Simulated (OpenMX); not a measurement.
**Energy of ZnPt along an even scaling of the cell**

System: ZnPt (P4/mmm, 2 atoms in the cell).
Method: Kohn-Sham DFT of a periodic cell, PBE, OpenMX 2013 PBE set, no spin polarisation (OpenMX 3.8.5).

The 7 runs differ only in the geometry, by an even scaling of the cell at fixed fractional positions. The structure derives from an entry of the Crystallography Open Database.

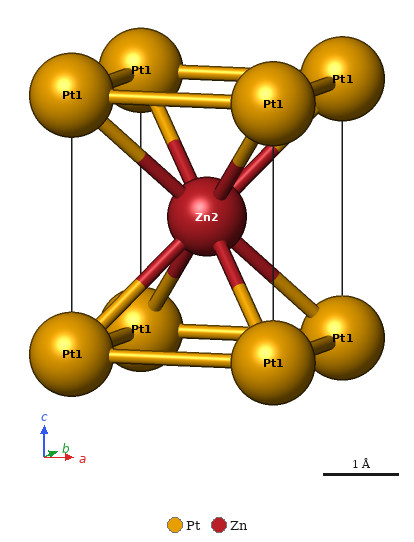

Figure 1. The structure of run 4 (ball-and-stick view of the cell of the calculation, seen slightly off an axis; atoms are numbered from 1 in the order of the input).

### Input of run 4
```
System.CurrrentDirectory             ./
System.Name                          ZnPt
DATA.PATH                            ./DFT_DATA13
level.of.stdout                      1
level.of.fileout                     0
Species.Number                       2
<Definition.of.Atomic.Species
  Pt  Pt7.0-s3p2d2f1         Pt_PBE13
  Zn  Zn6.0H-s3p2d2          Zn_PBE13H
Definition.of.Atomic.Species>

Atoms.Number                         2
Atoms.SpeciesAndCoordinates.Unit     FRAC
<Atoms.SpeciesAndCoordinates
    1  Pt    0.0000000000    0.0000000000    0.0000000000   8.000  8.000
    2  Zn    0.5000000000    0.5000000000    0.5000000000  10.000 10.000
Atoms.SpeciesAndCoordinates>

Atoms.UnitVectors.Unit               Ang
<Atoms.UnitVectors
     2.8640000000    0.0000000000    0.0000000000
     0.0000000000    2.8640000000    0.0000000000
     0.0000000000    0.0000000000    3.5100000000
Atoms.UnitVectors>

scf.XcType                           GGA-PBE
scf.SpinPolarization                 off
scf.ElectronicTemperature            580.226
scf.energycutoff                     500.0
scf.maxIter                          100
scf.EigenvalueSolver                 band
scf.Kgrid                            9 9 9
scf.Mixing.Type                      rmm-diisk
scf.Init.Mixing.Weight               0.05
scf.Min.Mixing.Weight                0.001
scf.Max.Mixing.Weight                0.3
scf.Mixing.History                   25
scf.Mixing.StartPulay                8
scf.criterion                        1.0e-8
scf.stress.tensor                    on
MD.Type                              nomd
```

Command:
```bash
openmx ZnPt.dat -nt 1 > ZnPt.std
```

Run 5 has the same physical settings and fractional positions; its lattice vectors (Å) are:
```
   2.882967    0.000000    0.000000
   0.000000    2.882967    0.000000
   0.000000    0.000000    3.533246
```

### Results, with one run withheld

```tsv
run	volume per atom (Å³)	free energy per atom, from the lowest run given (meV)
1	13.532	62.55
2	13.820	33.86
3	14.107	14.19
4	14.395	2.75
5	14.683	?
6	14.971	0.00
7	15.259	7.34
```

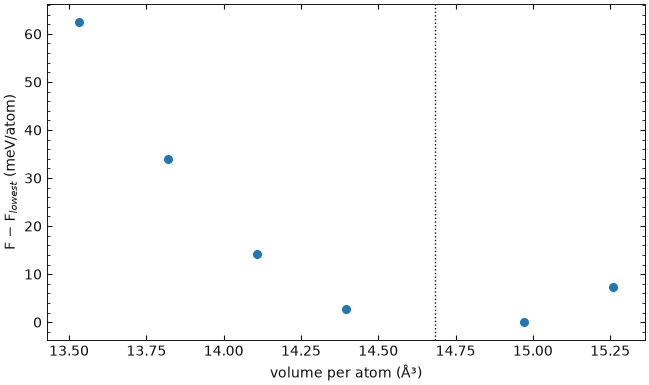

Figure 2. Free energy per atom of the runs given; the dotted line marks run 5.

Estimate the energy of run 5 from the others.

A cubic polynomial in V^(−2/3) (the Birch–Murnaghan form), fitted to the 6 runs given, misses them by at most 0.08 meV per atom. With x = V^(−2/3) − 0.16953 Å⁻², it reads F = 4.7799 + 4222.4 x + 6.7715e+05 x² + 2.8632e+06 x³ (meV per atom). At run 5 it gives −1.77 meV per atom, and the run itself gives −1.67. The fit has its minimum at 14.739 Å³ per atom, where V d²F/dV² gives 174 GPa. Cell shape and fractional positions are held, so this is the stiffness under even scaling; the relaxed bulk modulus wasn't computed.

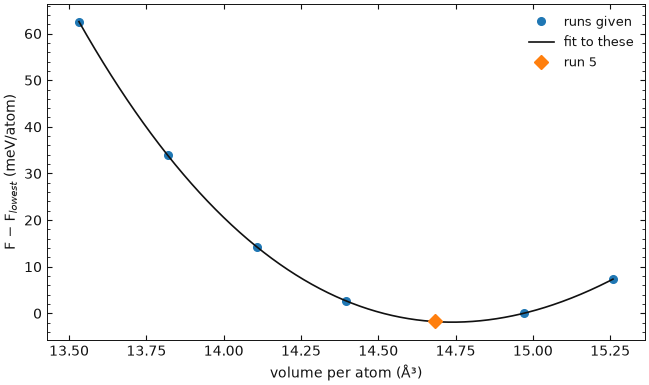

Figure 3. The fit and the withheld run.

### Some lines of the output (run 5)
```
[...]
  Cell_Volume =    198.175436221926 (Bohr^3)
        Total energy (Hartree) at MD = 1
   kloop=0
   kloop=1
   kloop=364
```

Notes: Spin–orbit coupling is left out, which matters for Pt. With a small basis of atomic orbitals these values can differ much from converged plane-wave results.

Run times: 7 timed runs behind this (PBE single point; inputs of 2 atoms) took 3.9 to 5 min of wall time each (median 4.1 min), on one thread of Intel Xeon Platinum 8488C (Sapphire Rapids). The hosts were shared with other jobs, which can slow a run.
